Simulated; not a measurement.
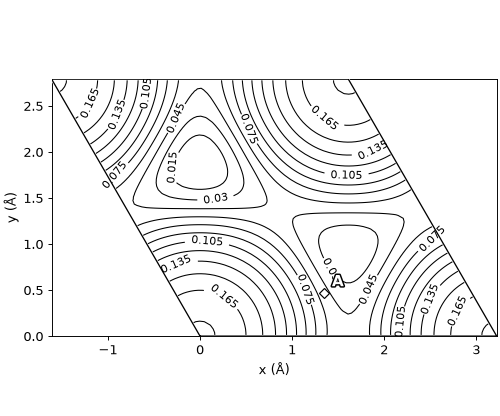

A bilayer of two WSeS sheets (1H type) (6 atoms in the cell). 
- The upper layer of a bilayer is slid over the lower one; relaxed at each slide: the heights of all atoms; the origin of the map has Se4 above S3.
- Places are given modulo a cell vector. The map is drawn in real space over the plane of the slide.
- The scan uses a 6 × 6 grid; 10 points were computed and 26 follow by symmetry.
- Energies: J/m², counted from the lowest grid point.
- Level of theory: DFT PBE+D3(BJ), scalar-relativistic, plane waves, PAW. Settings: cutoff 420 eV, k-mesh 9×9×1, gaussian smearing 0.05 eV, no spin polarisation.

In the figure: contour lines labelled in J/m², the outline of one cell of the plane, the point A. Between grid points the surface is interpolated.

> Is A at rest? If not, where is it pushed?

A, at (3/6, 1/6) of the cell vectors, is not a stationary point. The computed force is 0.069 eV/Å in the plane, pointing up and right in the picture (components 0.061 and 0.031 eV/Å, for the cell of 8.99 Å², or 0.12 J/m² for each Å).

The run behind this (6 atoms in its input) took 24 min of wall time on one thread of Arm Neoverse V1. Launch command: `dft run input.yaml --threads 1 --pin off --max-ram 3072MiB --backend cpu --events-out ev --progress --plain --runs-dir out`. The host was shared with other jobs. The program was a development build.
